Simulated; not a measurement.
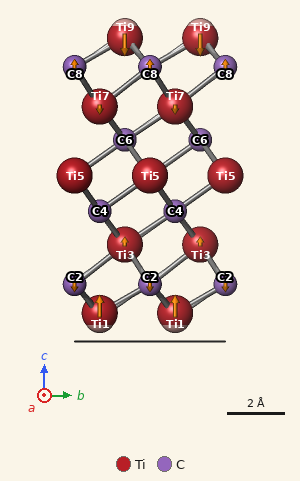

This is a relaxation of a slab of composition Ti$_{5}$C$_{4}$ (cut from the Fm-3m phase). The starting structure is drawn faded, the final one solid; orange arrows show the displacements, magnified 5 times.

A ball-and-stick model of the 2 × 2 repeat of the cell, outlined in the plane, without the vacuum, seen along the a axis.

Case: (1 1 1) slab, atoms relaxed. The slab is the (1 1 1) face of TiC.

Computed with an electronic-structure code, DFT PBE, scalar-relativistic, plane waves, PAW. (plane-wave cutoff 420 eV; k-point mesh 12 × 12 × 1; occupations gaussian; smearing width 0.1 eV; no spin polarisation; dipole correction; atoms relaxed in a fixed cell; force threshold 0.02 eV/Å; at most 60 steps)

### Atoms of which element are displaced furthest, and by how much?

Titanium: up to 0.16 Å, against 0.07 Å for carbon.

### What happened in the run?

After 4 geometry steps the energy has fallen by 0.540 eV per cell of the calculation. Largest force component: 2.1 eV/Å at the start, 0.003 eV/Å at the end. The largest moves relative to the structure's centre, 0.16 Å, are those of Ti1 and Ti9. Ti1 goes along the normal (+c). Largest moves by element: Ti 0.16 Å, C 0.07 Å. The lattice vectors keep their values. Near-neighbour distances that change, for instance: C8–Ti9 2.166 → 2.038 Å, C2–Ti3 2.166 → 2.255 Å, Ti1–Ti3 3.064 → 2.990 Å, Ti3–Ti5 3.064 → 3.004 Å. Bond angles that change, for instance: Ti7–C8–Ti9 180.0° → 171.5°, Ti9–C8–Ti9 90.0° → 97.4°, C8–Ti9–C8 90.0° → 97.4°. The run took 80 s on 1 thread of Oxide Virtual Turin-like Processor (Zen 5), on a shared host, peak memory 0.54 GiB.
